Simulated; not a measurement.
```yaml
crystal:
  lattice:
    - [4.20747, 0.00000, 0.00000]
    - [-2.10374, 3.64378, 0.00000]
    - [0.00000, 0.00000, 6.90212]
  atoms:
    - { symbol: In, position: [0.66667, 0.33333, 0.50010] }
    - { symbol: In, position: [0.33333, 0.66667, 0.00010] }
    - { symbol: P, position: [0.66667, 0.33333, 0.87490] }
    - { symbol: P, position: [0.33333, 0.66667, 0.37490] }
```

Space group P6₃mc; a cell that goes back to a database of computed crystals (as listed there, or changed since), not necessarily the ambient phase.

Method: DFT PBE, scalar-relativistic, plane waves, PAW.

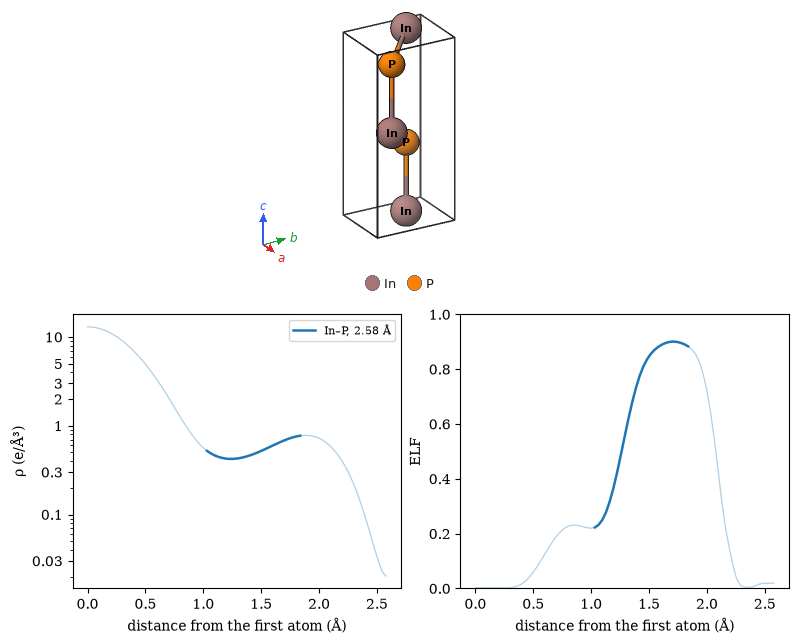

InP. Valence pseudo-density and electron localisation function along straight lines between neighbouring atoms. Thin, pale parts lie inside the atomic spheres. The structure is drawn too.

The density is the valence pseudo-density of a PAW calculation; it isn't the true density close to the nuclei.

What can be read from the curves?

Answer. In–P (2.58 Å): ρ at the midpoint is about 0.43 e/Å³; the ELF peaks at about 0.90 in the valence shell of P, 0.9 Å from its nucleus, and is about 0.55 at the midpoint.

Run time: the PBE cell relaxation behind this (4 atoms in its input) took 10 s (wall time) on 2 threads of Intel Xeon 6975P-C (Granite Rapids), with a peak memory of 0.46 GiB. The command was `dft run input.yaml --threads 2 --pin off --max-ram 5120MiB --backend cpu --events-out ev --progress --plain --runs-dir out`. The host was shared, so the time is rough. The program was a development build.
